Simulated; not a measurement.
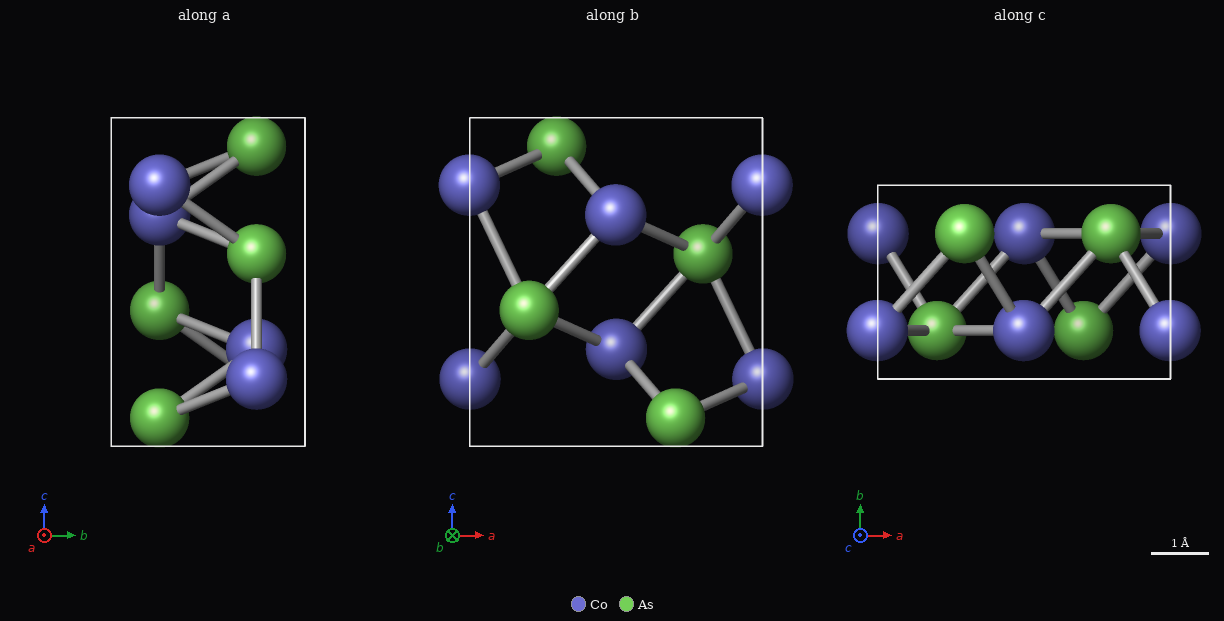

Structure drawing (ball-and-stick), viewed along the a axis, along the b axis and along the c axis. Thin lines show the conventional unit cell, with boundary atoms drawn in all their periodic places.

> Work out the formula from the picture.

CoAs. The cell holds 4 Co, 4 As, counting shared atoms by their share.

> Identify the Bravais lattice.

Primitive orthorhombic.

> State the space group and its number.

Pnma (No. 62), with Co on 4c and As on 4c.

> What extended units do the bonds make?

The bonds build a three-dimensional framework.

Its origin is a structure listed in the Materials Project. Earlier steps of the study may have refined or changed the cell and positions. A calculation with the program used it as input.

At this level of theory the cell isn't at rest (compressed, at 4 GPa), so its distances can differ from those at equilibrium, the more so the softer the solid.

Cost: the PBE single point behind this (8 atoms in its input) took 2.7 min of wall time on one thread (processor not recorded). The command was `dft run input.yaml --threads 1 --pin off --max-ram 2560MiB --backend cpu --events-out ev --progress --plain --runs-dir out`. The program was a development build.
